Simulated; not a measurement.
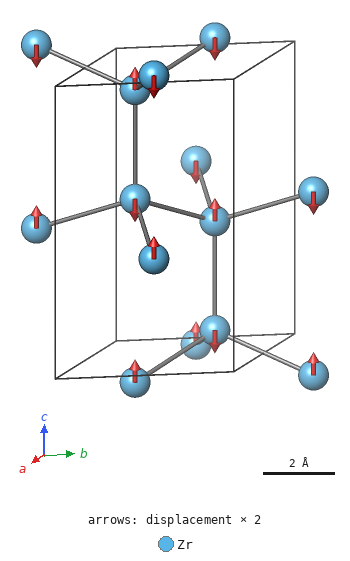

A relaxation of crystalline Zr (a generated structure, set up in P6_3/mmc) (coarse preliminary run). The starting structure is drawn; red arrows show the displacements (the part carried along by the change of the cell is left out), magnified 2 times.

The picture is a ball-and-stick view of the cell of the calculation, seen slightly off an axis.

Case: Si → Zr on all its sites, cell and atoms relaxed.

All numbers below come from DFT LDA, scalar-relativistic, plane waves, PAW.

Input
```yaml
crystal:
  lattice:
    - [5.1760943892, 0.0, 0.0]
    - [-2.5880471946, 4.4826292334, 0.0]
    - [0.0, 0.0, 8.5621484538]
  atoms:
    - { symbol: Zr, position: [0.3333333333, 0.6666666667, 0.0630332895] }
    - { symbol: Zr, position: [0.6666666667, 0.3333333333, 0.5630332895] }
    - { symbol: Zr, position: [0.3333333333, 0.6666666667, 0.4369667105] }
    - { symbol: Zr, position: [0.6666666667, 0.3333333333, 0.9369667105] }
basis:
  ecutwfc: 420
kpoints:
  mp_grid: { grid: [6, 6, 4] }
hamiltonian:
  xc: lda
scf:
  occupations: { method: gaussian, width: 0.1 }
output:
  forces: true
  stress: true
  eigenvalues: true
relax:
  adjacent_minimum: "off"
  f_tol: 0.05
  max_steps: 60
  cell: { stress_tol: 0.5 }
```

Run as
```bash
dft run input.yaml --threads 1 --pin off --max-ram 2560MiB --backend cpu --events-out ev --progress --plain --runs-dir out
```

Describe the change and its energy.

Answer. After 11 accepted moves (12 points after the start) the energy has fallen by 1656 meV per atom. The largest force component goes from 0.13 to 0.0035 eV/Å. The pressure goes from −8.15 to 0.01 GPa. At 1 point the geometry stayed and the basis and grid were re-selected for the new cell (energy shift of 0.3 meV per atom at most each time). The largest moves relative to the cell, 0.34 Å, are those of Zr1, Zr2, Zr3 and Zr4. Zr3 goes along +c. The volume changes by −41.8 %, with a = b 5.176 → 4.983 Å (−3.7 %), c 8.562 → 5.377 Å (−37.2 %). Near-neighbour distances that change, for instance: Zr1–Zr3 5.360 → 2.688 Å, Zr1–Zr3 (another image) 3.202 → 2.689 Å, Zr1–Zr4 3.177 → 2.877 Å. New near contacts form, among them: Zr1–Zr3 (5.36 → 2.69 Å), Zr2–Zr4 (5.36 → 2.69 Å). Bond angles that change, for instance: Zr3–Zr1–Zr4 109.9° → 90.0°, Zr4–Zr1–Zr4 109.1° → 120.0°. The space group (tolerance 0.01 Å) goes from P6_3/mmc (No. 194) to P6/mmm (No. 191).

Time and hardware: a run of the LDA cell relaxation behind this (4 atoms in its input) took 28 s of wall time on one thread of AMD EPYC 9R45 (Zen 5), with a peak memory of 0.51 GiB. The host was shared with other jobs. The program was a development build.
